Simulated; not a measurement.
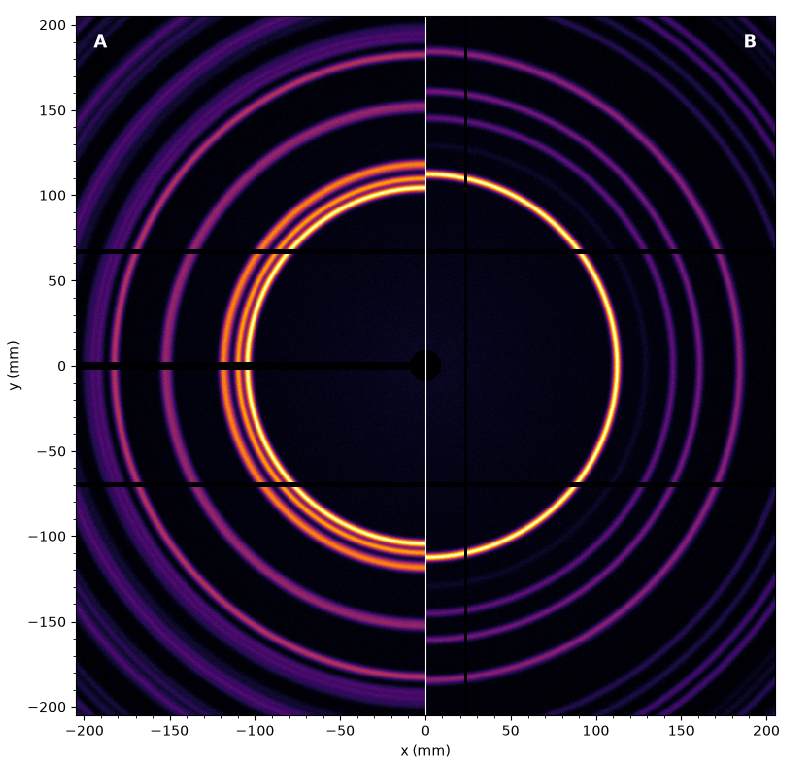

Simulated X-ray powder rings on a flat area detector normal to the beam: λ = 0.4959 Å, sample-to-detector distance 910 mm, axes in mm from the beam centre, for a fine-grained powder without texture. Kinematic intensities with B = 0.8 Å² for all atoms, without absorption; brightness goes as intensity to the power 0.6, clipped at the top, with counting noise. Reflections closer than the ring width show as one ring. The left and right halves show two different samples, each scaled to its strongest ring.

Structure 1:
```
CELL_PARAMETERS angstrom
4.97666 0.00000 0.00000
0.00000 4.97666 0.00000
0.00000 0.00000 6.91173
ATOMIC_POSITIONS crystal
Si 0.30274 0.30274 0.00000
Si 0.19726 0.80274 0.25000
Si 0.69726 0.69726 0.50000
Si 0.80274 0.19726 0.75000
O 0.23804 0.10983 0.18170
O 0.39017 0.73804 0.43170
O 0.76196 0.89017 0.68170
O 0.60983 0.26196 0.93170
O 0.73804 0.39017 0.56830
O 0.89017 0.76196 0.31830
O 0.26196 0.60983 0.06830
O 0.10983 0.23804 0.81830
```

Structure 2:
```cif
data_structure
_symmetry_space_group_name_H-M 'Cc'
_symmetry_Int_Tables_number 9
_cell_length_a 5.0384
_cell_length_b 8.6543
_cell_length_c 8.2684
_cell_angle_alpha 90.000
_cell_angle_beta 91.512
_cell_angle_gamma 90.000
_cell_volume 360.41
loop_
_atom_site_label
_atom_site_type_symbol
_atom_site_symmetry_multiplicity
_atom_site_Wyckoff_symbol
_atom_site_fract_x
_atom_site_fract_y
_atom_site_fract_z
_atom_site_occupancy
Si1 Si 4 a 0.57459 0.79206 0.21191 1
Si2 Si 4 a 0.57703 0.87224 0.83736 1
O1 O 4 a 0.27493 0.73077 0.23125 1
O2 O 4 a 0.63367 0.94553 0.31771 1
O3 O 4 a 0.27596 0.15915 0.27512 1
O4 O 4 a 0.62102 0.17255 0.52436 1
```

Origins: 1, coordinates from a relaxation with DFT, PAW plane waves, r2scan; 2, the end point of a relaxation with DFT, PAW plane waves, r2scan.

Q: Which structure gives which half?

A: Half A is structure 2 (SiO2): 110 + 020 at 104.4 mm (d = 4.35 + 4.33 Å), 002 at 109.8 mm (d = 4.13 Å), 11-1 + 021 + 111 at 118.1 mm (d = 3.89 + 3.83 + 3.82 Å).
Half B is structure 1 (SiO2): 101 at 112.4 mm (d = 4.04 Å), 111 at 145.3 mm (d = 3.14 Å), 102 at 160.8 mm (d = 2.84 Å), 200 + 112 at 184.4 mm (d = 2.49 + 2.47 Å).

Of two timed runs behind this (inputs of 12 atoms), the shorter took 1.7 min of wall time and the longer 1.9 min, on 2 threads of Arm Neoverse V1 (where recorded). Launch command of the longer: `dft run input.yaml --threads 2 --pin off --max-ram 2560MiB --backend cpu --events-out ev --progress --plain --runs-dir out`. Some hosts were shared with other jobs. The program was a development build.
